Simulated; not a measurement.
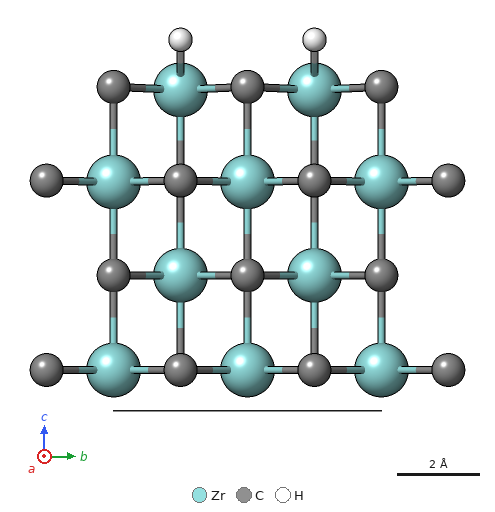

Starting structure of a slab of composition Zr4HC4 (cut from the Fm-3m phase). A ball-and-stick model of the 2 × 2 repeat of the cell, outlined in the plane, without the vacuum, seen along the a axis.

Case: H put at a hollow C-C site. The slab is the (1 0 0) face of ZrC with H on it. 4 atoms are held fixed.

Computed with DFT PBEsol, scalar-relativistic, plane waves, PAW.

Input file:
```yaml
crystal:
  lattice:
    - [3.3015289951, 0.0, 0.0]
    - [0.0, 3.3015289951, 0.0]
    - [0.0, 0.0, 26.0036006222]
  atoms:
    - { symbol: Zr, position: [0.0, 0.0, 0.3268778091] }
    - { symbol: C, position: [0.5, 0.5, 0.3268778091] }
    - { symbol: Zr, position: [0.5, 0.5, 0.4166551279] }
    - { symbol: C, position: [0.0, 0.0, 0.4166551279] }
    - { symbol: Zr, position: [0.0, 0.0, 0.5052660576] }
    - { symbol: C, position: [0.5, 0.5, 0.50646286] }
    - { symbol: Zr, position: [0.5, 0.5, 0.5924822095] }
    - { symbol: C, position: [0.0, 0.0, 0.5953386458] }
    - { symbol: H, position: [1.0, 0.5, 0.6399478526] }
basis:
  ecutwfc: 420
kpoints:
  mp_grid: { grid: [9, 9, 1] }
hamiltonian:
  xc: pbesol
scf:
  occupations: { method: gaussian, width: 0.1 }
output:
  forces: true
  eigenvalues: true
relax:
  adjacent_minimum: "off"
  f_tol: 0.03
  max_steps: 70
  constraints: [{ sites: [0, 1, 2, 3] }]
efield:
  axis: 3
  dipole_correction: true
```

**Where does the constrained relaxation end?**

The largest move is that of C8, 0.058 Å along the normal (−c). Largest moves by element: C 0.058 Å, H 0.026 Å, Zr 0.019 Å. The cell stays as it was. Some distances before and after: Zr5–C8 2.342 → 2.288 Å, Zr5–Zr7 3.255 → 3.271 Å, C6–Zr7 2.237 → 2.252 Å, Zr7–H9 2.061 → 2.066 Å. Among the angles between lasting bonds that change: Zr7–C8–Zr7 176.4° → 179.8°. Over 4 geometry steps the energy falls by 14.7 meV per cell of the calculation. The largest force component left free by the constraints goes from 0.36 to 0.0018 eV/Å. The run took roughly 2.5 core-minutes on a shared host.

The end point in the same view:

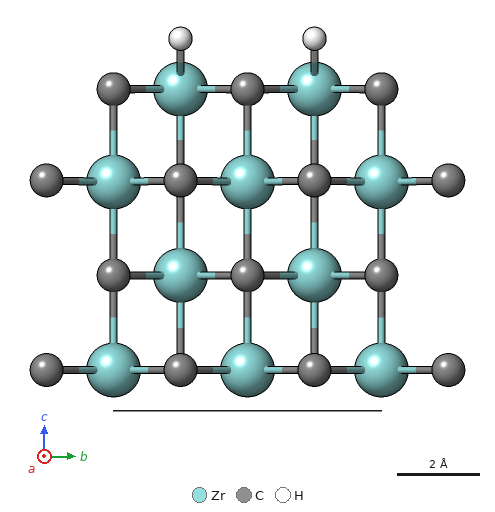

Limits of the set-up: the periodic images lie only 3.3 Å apart, so the values are limited by the cell's size.
